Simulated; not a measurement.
# Calculations on CdTe and related structures

### Relaxation

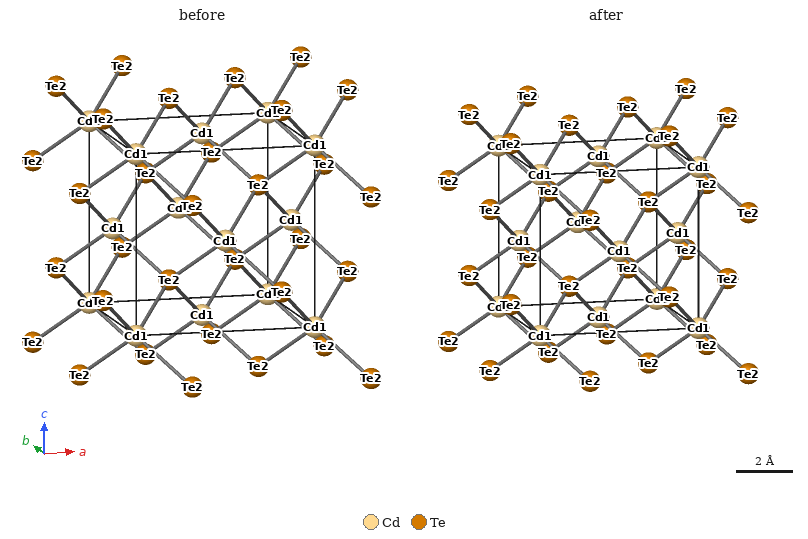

The structure of a crystal of CdTe (set up in F-43m) before (left) and after (right) a relaxation, at one scale.

A ball-and-stick model of the conventional cell (4 times the calculation's cell), seen slightly off an axis. Lengths and directions refer to the drawn axes.

Case: relaxed at 30 GPa.

These are results of an electronic-structure code, DFT PBE, scalar-relativistic, plane waves, PAW, not measurements. Set-up: plane-wave cutoff 420 eV; k-point mesh 10 × 10 × 10; occupations fixed; target pressure 30 GPa; no spin polarisation; cell and atoms relaxed; force threshold 0.001 eV/Å; at most 60 steps.

**Describe what moved and what it gained.**

No atom moves by more than 0.005 Å relative to the cell. Cell: a = b = c 6.619 → 5.868 Å (−11.3 %). Volume −30.3 %. Some distances before and after: Cd1–Te2 2.866 → 2.541 Å. The space group stays F-43m (No. 216). After 6 accepted moves (8 points after the start) the energy has risen by 1.455 eV per cell of the calculation. With the target pressure of 30 GPa, the enthalpy E + pV changes by −2.659 eV per cell of the calculation. All forces vanish by symmetry, so only the cell relaxes. The pressure goes from 0.00 to 30.00 GPa. The SCF was repeated twice at an unchanged geometry on a basis and grid sized afresh for the cell, which shifted the energy by 3.4 meV per cell of the calculation at most. The run took 2.4 min on 1 thread of Intel(R) Xeon(R) Processor @ 2.50GHz (Skylake/Cascade Lake) (shared host), peak memory 0.43 GiB.

### Relaxation

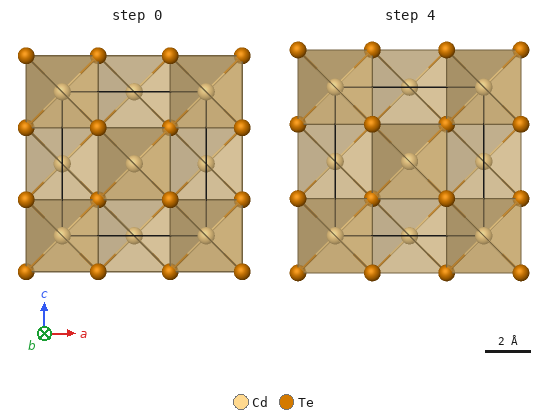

The structure of solid CdTe (set up in F-43m) before (left) and after (right) a relaxation, at one scale.

A polyhedral model of the conventional cell (4 times the calculation's cell), seen along the b axis. Lengths and directions refer to the drawn axes.

Computed with an electronic-structure code, DFT PBE, scalar-relativistic, plane waves, PAW. (plane-wave cutoff 420 eV; k-point mesh 8 × 8 × 8; occupations gaussian; smearing width 0.02 eV; no spin polarisation; cell and atoms relaxed; force threshold 0.005 eV/Å; at most 80 steps)

### What changed between the two?

Over 3 accepted moves (4 points after the start) the energy falls by 40.0 meV per atom. All forces vanish by symmetry, so only the cell relaxes. The pressure goes from 4.24 to 0.01 GPa. At 1 point the geometry stayed and the basis and grid were re-selected for the new cell (energy shift of 0.6 meV per atom at most each time). The atoms keep their places relative to the cell (all moves are under 0.005 Å). The drawn cell changes as follows: a = b = c 6.410 → 6.617 Å (+3.2 %); the volume changes by +10.0 %. Near-neighbour distances that change, for instance: Cd–Te 2.776 → 2.865 Å. The space group stays F-43m (No. 216).

### A change

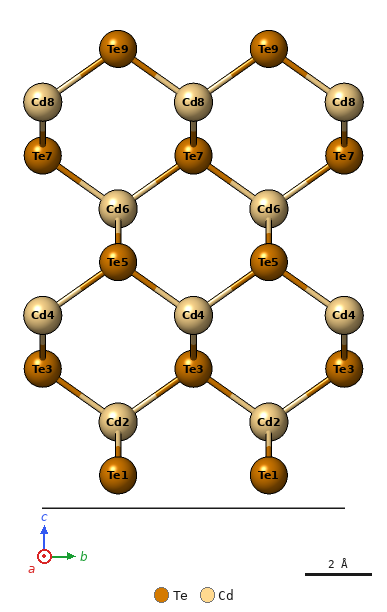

This is a (1 0 0) slab of CdTe as cut from the relaxed bulk. The picture is a ball-and-stick view of the 2 × 2 repeat of the cell, outlined in the plane, without the vacuum, seen along the a axis.

All numbers below come from DFT PBEsol, scalar-relativistic, plane waves, PAW. Settings: plane-wave cutoff 420 eV; occupations gaussian; no spin polarisation. The k-mesh is chosen for each cell (8×8×8, 6×6×1). Smearing widths differ between the runs.

Now this is done to it. The atoms of the slab are relaxed at the bulk's in-plane cell.

**What does the calculation give for the changed structure?**

The slab isn't stoichiometric; relaxing it gains 0.010 J/m². The top spacing, between the Te and Cd planes, goes from 1.62 to 1.54 Å (−4.9 %), the bottom one (Te to Cd) from 1.62 to 1.54 Å (−4.9 %). The lattice vectors keep their values. The largest moves relative to the structure's centre, 0.048 Å, are those of Te1 and Te9. Te9 goes along the normal (−c). By element the largest moves are Te 0.048 Å, Cd 0.032 Å. Some distances before and after: Cd–Te 2.810 → 2.765 to 2.845 Å.
